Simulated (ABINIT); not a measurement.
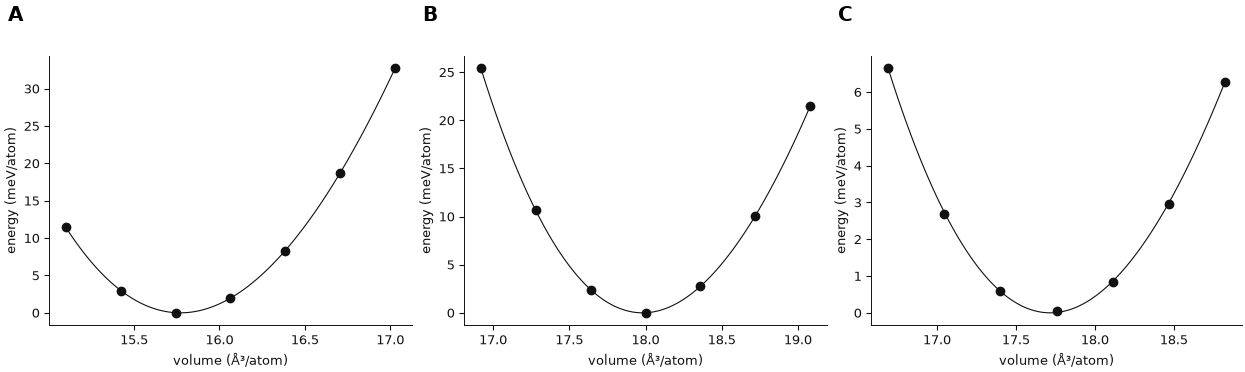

Each panel shows the energy against volume for one of these solids: Al₂Au, Fm-3m (No. 225); LiHg, Pm-3m (No. 221); TiAl, Pm-3m (No. 221).

Method: plane-wave DFT, no spin polarisation; energies at scaled volumes of the given cell, shape and fractions fixed, counted from the fit's minimum, third-order Birch-Murnaghan fit (ABINIT 10.8.3). Level: AM05.

Which panel belongs to which solid?

A is TiAl (energy from 0.04 meV/atom to 32.74 meV/atom, V0 15.77 Å³/atom, B0 119 GPa); B is Al₂Au (energy from 0.01 meV/atom to 25.42 meV/atom, V0 17.98 Å³/atom, B0 115 GPa); C is LiHg (energy from 0.04 meV/atom to 6.65 meV/atom, V0 17.72 Å³/atom, B0 32.3 GPa).

For Al₂Au, limits of the calculation: pressures at fixed basis lie under the slope of the energies; spin-orbit coupling left out, heavy elements.

For LiHg, limits of the calculation: pressures at fixed basis lie under the slope of the energies; spin-orbit coupling left out, heavy elements.

For TiAl, limits of the calculation: pressures at fixed basis lie under the slope of the energies.

Timing: 3 timed runs behind this (AM05 equation of state; inputs of 2 to 3 atoms) needed 75 s to 6.8 min of wall time each, on one thread of Arm Neoverse V1 or Arm Neoverse V2. Launch command: `abinit run.abi > log 2>&1`. The hosts were shared with other jobs, which can slow a run.
